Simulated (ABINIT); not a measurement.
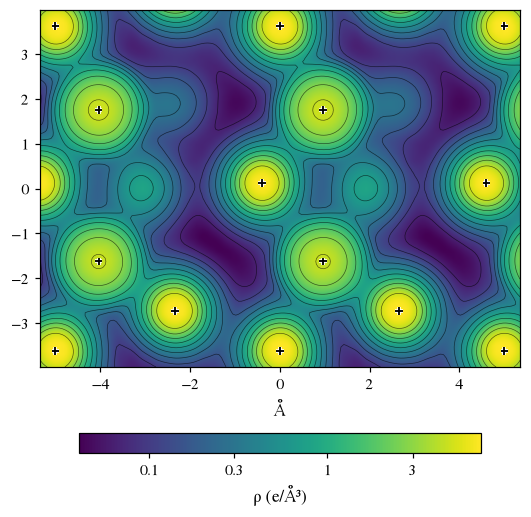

The valence electron density on a plane through atoms (crosses mark nuclei in the plane).

Level of theory: Kohn-Sham DFT of a periodic cell, PBEsol, JTH PAW PBE v2.0 (ABINIT 10.8.3).

Candidates:
A. HfO$_{2}$, a = 5.22 Å, b = 5.00 Å, c = 5.03 Å, α = 90.00°, β = 90.00°, γ = 90.00°. Space group Pca2₁; a structure from a database of computed crystals, not necessarily the ambient phase.
B. HfS$_{3}$, a = 5.13 Å, b = 3.60 Å, c = 9.17 Å, α = 90.00°, β = 97.56°, γ = 90.00°. Space group P2₁/m; a structure from a database of computed crystals, not necessarily the ambient phase; not relaxed (largest force 0.3 eV/Å).

Q: Which candidate gave the map?

A: Candidate A: HfO$_{2}$ on the (101) plane of the conventional cell, which holds Hf and O. Hf–O (2.02 Å): ρ is about 0.93 e/Å³ halfway. Hf–O (2.11 Å): ρ is about 0.75 e/Å³ halfway.

Time and hardware: of two timed runs behind this (PBEsol band structure; inputs of 8 to 12 atoms), the shorter took 23 min of wall time and the longer 31 min, on one thread of Arm Neoverse V1. Launch command: `abinit run.abi > log 2>&1`. The hosts were shared with other jobs, which can slow a run.
